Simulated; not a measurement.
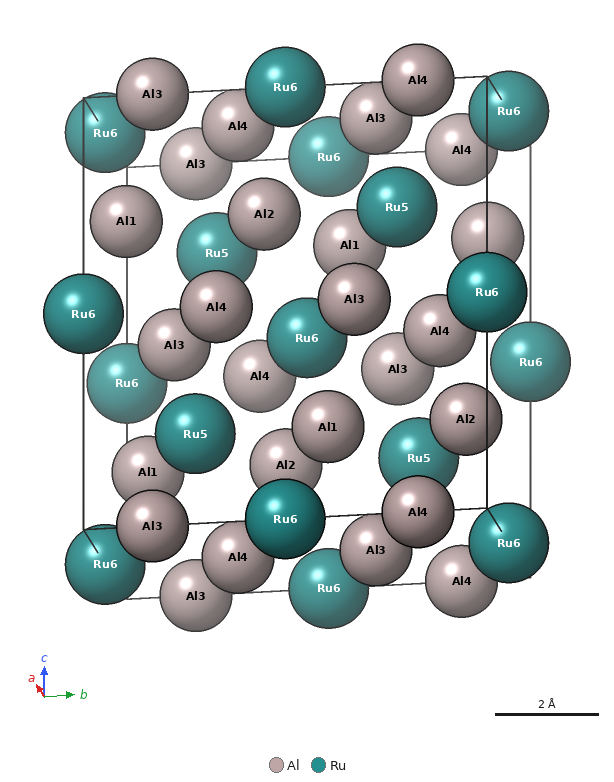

Fig. 1: The structure as given in the input (spheres-only view of the cell 4 times as large as that of the calculation, set on its symmetry axes, seen at an oblique angle; atoms are numbered from 1 in the order of the input). An atom can appear more than once, as a periodic image.

## Al₂Ru: one change and its effect

System: Al₂Ru (6 atoms in the cell).
Method of run A: DFT PBEsol, scalar-relativistic, plane waves, PAW, no spin polarisation.

The structure derives from a Materials Project entry. Text and figures count atoms from 1; the logs count them from 0 in places.

Input, run A:
```yaml
crystal:
  lattice:
    - [0.0, 3.9898374997, 4.3915250777]
    - [2.3524746913, 0.0, 4.3915250777]
    - [2.3524746913, 3.9898374997, 0.0]
  atoms:
    - { symbol: Al, position: [0.07906103, 0.42093897, 0.07906103] }
    - { symbol: Al, position: [0.42093897, 0.07906103, 0.42093897] }
    - { symbol: Al, position: [0.17093897, 0.82906103, 0.17093897] }
    - { symbol: Al, position: [0.82906103, 0.17093897, 0.82906103] }
    - { symbol: Ru, position: [0.75, 0.75, 0.75] }
    - { symbol: Ru, position: [0.5, 0.5, 0.5] }
basis:
  ecutwfc: 420
kpoints:
  mp_grid: { grid: [1, 1, 1] }
hamiltonian:
  xc: pbesol
scf:
  occupations: { method: gaussian, width: 0.01 }
output:
  forces: true
  stress: true
  eigenvalues: true
```

Launched with:
```bash
dft run input.yaml --threads 1 --pin off --max-ram 2560MiB --backend cpu --events-out ev --progress --plain --runs-dir out
```

Hardware: 1 thread of Intel Xeon @ 2.50GHz (Skylake/Cascade Lake), 189 GiB of memory available, shared host.

Output, shortened to warnings, some set-up lines, iterations and results (run A):
```
Basis set: ecut = 420 eV, 1625 PW (Γ), exchange–correlation on 80×72×64 points (8 copies of the dense FFT grid, shifted against one another)
Symmetry: 8 space group operations
k-points: 1
Initial density: superposition of atomic densities (neutral atoms: chi_scale 0, normalization atom), corrected by the library's trained network
[...]
SCF iter   1: F=—  HF=-13729.825963 eV  |F-HF|=—  |Δ(HF+E_count)|=         —  Δρ=6.84e-2  dr2=5.58e0  ethr=1.77e-3  ⟨swp⟩=6.0  Hψ=115  notcnv=0
SCF iter   2: F=—  HF=-13728.838550 eV  |F-HF|=—  |Δ(HF+E_count)|=   9.87e-1  Δρ=2.02e-2  dr2=3.55e-1  ethr=1.77e-3  ⟨swp⟩=2.0  Hψ=52  notcnv=0  defer=1
SCF iter   3: F=—  HF=-13728.761802 eV  |F-HF|=—  |Δ(HF+E_count)|=   7.67e-2  Δρ=4.14e-3  dr2=8.22e-3  ethr=8.08e-4  ⟨swp⟩=2.0  Hψ=41  notcnv=0  defer=1
SCF iter   4: F=—  HF=-13728.760776 eV  |F-HF|=—  |Δ(HF+E_count)|=   1.03e-3  Δρ=5.50e-4  dr2=1.97e-4  ethr=1.87e-5  ⟨swp⟩=3.0  Hψ=61  notcnv=0  defer=1
SCF iter   5: F=—  HF=-13728.760732 eV  |F-HF|=—  |Δ(HF+E_count)|=   4.43e-5  Δρ=1.12e-4  dr2=5.79e-6  ethr=4.47e-7  ⟨swp⟩=2.0  Hψ=40  notcnv=0
SCF iter   6: F=—  HF=-13728.760698 eV  |F-HF|=—  |Δ(HF+E_count)|=   3.43e-5  Δρ=1.97e-5  dr2=1.81e-7  ethr=1.32e-8  ⟨swp⟩=2.0  Hψ=35  notcnv=0
SCF iter   7: F=-13728.760698 eV  HF=-13728.760698 eV  |F-HF|=7.46e-11  |Δ(HF+E_count)|=   2.99e-8  Δρ=2.15e-6  dr2=1.52e-9  ethr=2.27e-10  ⟨swp⟩=4.0  Hψ=96  notcnv=0
SCF 1 converged in 7 iterations: F = -13728.760698 eV  dr2 = 1.52e-9
SCF converged after 7 iterations
Free energy (F): -13728.760698 eV
Harris-Foulkes:  -13728.760698 eV  (|F-HF|=7.46e-11)
Internal energy: -13728.760698 eV  (E = F + TS)
E sigma→0 (E₀):  -13728.760698 eV
Fermi energy:    14.878079 eV
--- Per-component energies (eV) ---
  E_band       = -306.060625
  E_kinetic    = 1133.841457
  E_local      = -4173.898671  (includes V_loc(G=0)·N_el)
  E_nonlocal   = 727.613101
  E_hartree    = 1531.796932
  E_xc         = -540.705450
  E_vxc        = -599.381748  (∫ρ·V_xc dr)
  E_paw        = -8618.082996  (= ΣΔE_a)
  E_vpaw       = -457.829971  (= ΣTr[D̂ρ^β])
  E_aug_tail   = -0.000401  (compensation charges beyond the density's cutoff)
  E_ewald      = -3789.907819
  E_core_change = 0.583148  (= ΣΔE_core)
  E_smearing   = -0.000000  (= −TS)
  E_closure    = 0.000000  (closes the sum)
  Σ components = -13728.760698   (vs F -13728.760698, Δ=0.00e0)
--- Forces (eV/Å), atoms counted from 1 ---
  atom   1  Al     0.00000000     0.52034294     0.00000000
  atom   2  Al     0.00000000    -0.52034294     0.00000000
  atom   3  Al     0.00000000    -0.52034294     0.00000000
  atom   4  Al    -0.00000000     0.52034294     0.00000000
  atom   5  Ru     0.00000000     0.00000000     0.00000000
  atom   6  Ru    -0.00000000     0.00000000     0.00000000
  max |Σ_I F_I| component: 2.58e-26 eV/Å
--- Stress (GPa, compression-positive) ---
       -4.055877       0.000000       0.000000
        0.000000      18.813611       0.000000
        0.000000       0.000000      -9.118774
  P = ⅓ Tr σ = 1.8797 GPa (18.797 kbar)
```

The input of run B differs as follows (lines with − go, lines with + come):
```diff
-  mp_grid: { grid: [1, 1, 1] }
+  mp_grid: { grid: [4, 4, 4], shift: [0.5, 0.5, 0.5] }
```

Predict how the results change.

The free energy of run B is 1093.0 meV per atom lower, which measures how much it depends on this numerical setting. The gap on the mesh goes from 1.10 to 0.83 eV. The pressure goes from 1.88 to −0.53 GPa. The largest force goes from 0.520 to 0.017 eV/Å. The SCF takes 6 iterations against 7. The irreducible k-points go from 1 to 32.

Output, shortened to warnings, some set-up lines, iterations and results (run B):
```
Warning: crystal.symmetry: narrowed to the stabiliser of the k-point mesh — unitary ops 8 → 2; excluded 6 operations that carry a point of the 4×4×4 mesh (shift [0.5, 0.5, 0.5]) off the mesh (the run samples exactly the mesh kpoints.mp_grid names, as under crystal.symmetry.detect: false, and its converged state has the mesh's symmetry, not the crystal's; ε∞, the Born charges and the force …
Basis set: ecut = 420 eV, 1625 PW (Γ), exchange–correlation on 80×72×64 points (8 copies of the dense FFT grid, shifted against one another)
Symmetry: 2 space group operations
k-points: 32 of 64
Initial density: superposition of atomic densities (neutral atoms: chi_scale 0, normalization atom), corrected by the library's trained network
[...]
SCF iter   1: F=—  HF=-13735.325020 eV  |F-HF|=—  |Δ(HF+E_count)|=         —  Δρ=6.58e-3  dr2=3.89e-2  ethr=1.77e-3  ⟨swp⟩=7.2  Hψ=4322  notcnv=0
SCF iter   2: F=—  HF=-13735.318497 eV  |F-HF|=—  |Δ(HF+E_count)|=   6.52e-3  Δρ=1.90e-3  dr2=1.40e-3  ethr=8.83e-5  ⟨swp⟩=3.0  Hψ=1752  notcnv=0  defer=43
SCF iter   3: F=—  HF=-13735.318412 eV  |F-HF|=—  |Δ(HF+E_count)|=   8.51e-5  Δρ=6.07e-4  dr2=9.04e-5  ethr=3.19e-6  ⟨swp⟩=2.2  Hψ=1408  notcnv=0  defer=11
SCF iter   4: F=—  HF=-13735.318401 eV  |F-HF|=—  |Δ(HF+E_count)|=   1.11e-5  Δρ=4.47e-5  dr2=2.96e-6  ethr=2.05e-7  ⟨swp⟩=2.1  Hψ=1256  notcnv=0  defer=11
SCF iter   5: F=—  HF=-13735.318400 eV  |F-HF|=—  |Δ(HF+E_count)|=   7.23e-7  Δρ=1.90e-5  dr2=4.47e-7  ethr=6.73e-9  ⟨swp⟩=2.0  Hψ=1303  notcnv=0  defer=11
SCF iter   6: F=-13735.318400 eV  HF=-13735.318400 eV  |F-HF|=4.58e-10  |Δ(HF+E_count)|=   1.04e-7  Δρ=6.26e-6  dr2=1.25e-8  ethr=2.27e-10  ⟨swp⟩=5.3  Hψ=3191  notcnv=0
SCF 1 converged in 6 iterations: F = -13735.318400 eV  dr2 = 1.25e-8
SCF converged after 6 iterations
Free energy (F): -13735.318400 eV
Harris-Foulkes:  -13735.318400 eV  (|F-HF|=4.58e-10)
Internal energy: -13735.318400 eV  (E = F + TS)
E sigma→0 (E₀):  -13735.318400 eV
Fermi energy:    13.800370 eV
--- Per-component energies (eV) ---
  E_band       = -290.510550
  E_kinetic    = 1133.431504
  E_local      = -4206.593471  (includes V_loc(G=0)·N_el)
  E_nonlocal   = 732.885127
  E_hartree    = 1556.374165
  E_xc         = -542.023146
  E_vxc        = -601.046965  (∫ρ·V_xc dr)
  E_paw        = -8620.067508  (= ΣΔE_a)
  E_vpaw       = -461.937377  (= ΣTr[D̂ρ^β])
  E_aug_tail   = -0.000401  (compensation charges beyond the density's cutoff)
  E_ewald      = -3789.907819
  E_core_change = 0.583148  (= ΣΔE_core)
  E_smearing   = -0.000000  (= −TS)
  E_closure    = -0.000000  (closes the sum)
  Σ components = -13735.318400   (vs F -13735.318400, Δ=0.00e0)
--- Forces (eV/Å), atoms counted from 1 ---
  atom   1  Al     0.00385926    -0.01624835     0.00365222
  atom   2  Al    -0.00167162     0.01660587     0.00193559
  atom   3  Al    -0.00385926     0.01624835    -0.00365222
  atom   4  Al     0.00167162    -0.01660587    -0.00193559
  atom   5  Ru     0.00534600     0.00410691    -0.00303249
  atom   6  Ru    -0.00534600    -0.00410691     0.00303249
  max |Σ_I F_I| component: 4.34e-19 eV/Å
--- Stress (GPa, compression-positive) ---
       -0.483316       0.047722       0.015345
        0.047722      -0.407282       0.012487
        0.015345       0.012488      -0.711883
  P = ⅓ Tr σ = -0.5342 GPa (-5.342 kbar)
```

The two runs side by side:

| quantity | run A | run B |
| --- | --- | --- |
| outcome | converged | converged |
| free energy per atom (eV) | −2288.1268 | −2289.2197 |
| gap on the mesh (eV) | 1.10 | 0.83 |
| pressure (GPa) | 1.88 | −0.53 |
| largest force (eV/Å) | 0.520 | 0.017 |
| SCF iterations | 7 | 6 |
| irreducible k-points | 1 | 32 |
| plane waves at Γ | 1625 | 1625 |
| wall time (shared host) | 2 s | 8.4 s |

For run A: The mesh needn't hold the band edges, so the true gap of this method can differ. The k-point mesh may be coarse for a cell of this size, so the results may not be converged. For run B: Warnings: the k-point mesh lowers the symmetry that the run can use.
